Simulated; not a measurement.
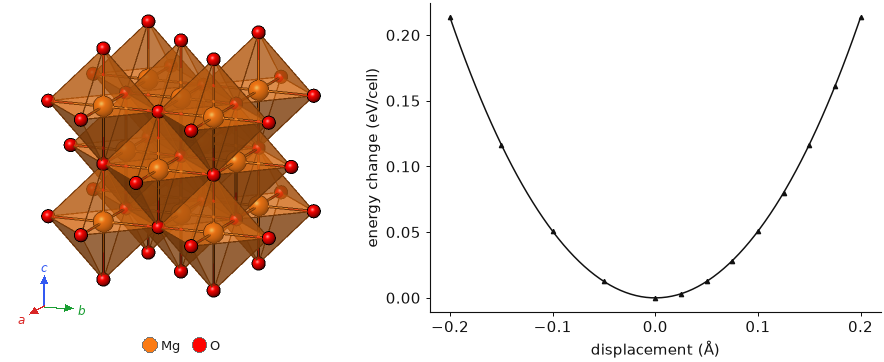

Plotted: energy change against displacement for MgO, space group Fm-3m (No. 225). The cell is drawn beside the plot.

Structure:
```xyz
8
Lattice="4.2538 0.0000 0.0000 0.0000 -4.2538 0.0000 0.0000 0.0000 -4.2538" Properties=species:S:1:pos:R:3 pbc="T T T"
Mg    0.0000    0.0000    0.0000
Mg    2.1269   -2.1269    0.0000
Mg    2.1269    0.0000   -2.1269
Mg    0.0000   -2.1269   -2.1269
O     2.1269    0.0000    0.0000
O     0.0000   -2.1269    0.0000
O     0.0000    0.0000   -2.1269
O     2.1269   -2.1269   -2.1269
```

Method: one atom of a crystal moved along a line, all else fixed, by plane-wave density functional theory with PAW datasets, free energies less that of the undisturbed cell, pressure positive in compression; scalar-relativistic. Level: PBE, no spin polarisation.

| setting | value |
| --- | --- |
| wave cutoff | 420 eV |
| k mesh | 6×6×6 |
| occupations | Gaussian |
| smearing width | 0.05 eV |
| k shift | (0, 0, 0) (mesh steps) |
| start | relaxed |
| moved atom | 5 |
| direction | (−1, 0, 0) (Cartesian unit vector) |

The points at displacement −0.15, −0.05, 0.1 and 0.2 follow from computed ones by symmetry.

From this curve and the settings, what does the calculation give for the force along the direction (sum over moved atoms), pressure and gap on the k mesh at the same points?

The force along the direction (sum over moved atoms) falls from 2.28 eV/Å at displacement −0.200 Å to −2.28 eV/Å at 0.200 Å, and changes sign near 0.000 Å. The pressure goes from 1.082 GPa at displacement −0.200 Å to 1.082 GPa at 0.200 Å, not monotonically, with a low of −0.004 GPa at 0.000 Å. The gap on the k mesh stays open and runs from 4.398 eV at displacement −0.200 Å to 4.398 eV at 0.200 Å, with its largest value, 4.460 eV, at 0.000 Å.

| displacement (Å) | force along the direction (sum over moved atoms) (eV/Å) | pressure (GPa) | gap on the k mesh (eV) |
| --- | --- | --- | --- |
| −0.200 | 2.28 | 1.082 | 4.398 |
| −0.150 | 1.61 | 0.594 | 4.425 |
| −0.100 | 1.03 | 0.258 | 4.445 |
| −0.050 | 0.50 | 0.061 | 4.456 |
| 0.000 | 0.00 | −0.004 | 4.460 |
| 0.025 | −0.25 | 0.012 | 4.459 |
| 0.050 | −0.50 | 0.061 | 4.456 |
| 0.075 | −0.76 | 0.142 | 4.452 |
| 0.100 | −1.03 | 0.258 | 4.445 |
| 0.125 | −1.31 | 0.408 | 4.436 |
| 0.150 | −1.61 | 0.594 | 4.425 |
| 0.175 | −1.93 | 0.818 | 4.413 |
| 0.200 | −2.28 | 1.082 | 4.398 |

Cost: 9 of the runs behind this (PBE single point; inputs of 8 atoms) took 7.1 to 22 s of wall time each (median 15 s), on one thread of Arm Neoverse N1. Launch command: `dft run input.yaml --threads 1 --pin off --max-ram 2560MiB --backend cpu --events-out ev --progress --plain --runs-dir out`. The hosts were shared, so the times are rough. The program was a development build.
